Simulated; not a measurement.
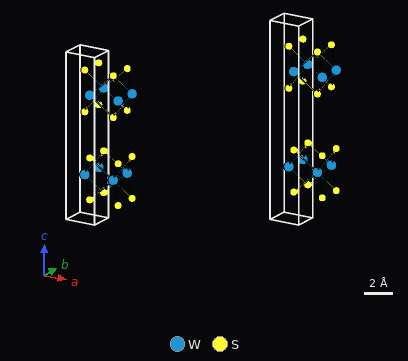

Two geometries of a crystal of WS₂ (set up in P6_3/mmc), drawn at one scale. One is the start of a relaxation, the other its converged end. Style: ball-and-stick. Shown: the cell of the calculation, repeated 2 × 2 × 1 with one cell outlined, slightly off an axis.

Theory: Kohn-Sham DFT of a periodic cell, PBE, built-in PAW. Settings: plane-wave cutoff 420 eV; k-point mesh 10 × 10 × 3; occupations fermi-dirac; smearing width 0.05 eV; no spin polarisation; cell and atoms relaxed; force threshold 0.01 eV/Å; at most 40 steps.

> Which one is relaxed?

The right one is the relaxed one. The run lets cell and atoms move. The largest moves relative to the cell, 0.29 Å, are those of S atoms. W stays in place. Cell: a = b 3.180 → 3.188 Å (+0.2 %), c 12.500 → 14.855 Å (+18.8 %). Volume +19.4 %. Some distances before and after: S–W 2.411 → 2.420 Å, W–W 3.180 → 3.188 Å. The space group stays P6_3/mmc (No. 194). The energy falls by 13.8 meV per atom in 11 accepted moves (13 points after the start). The largest force component goes from 0.13 to under 0.0001 eV/Å. The pressure goes from 2.28 to 0.00 GPa. The SCF was repeated twice at an unchanged geometry on a basis and grid sized afresh for the cell, which shifted the energy by 1.0 meV per atom at most. Cost: 45 s on 2 threads of Arm Neoverse V2 (shared host), peak memory 0.45 GiB.

Limits of the set-up: without a dispersion correction the spacing of layers or molecules that only dispersion holds together is unreliable.
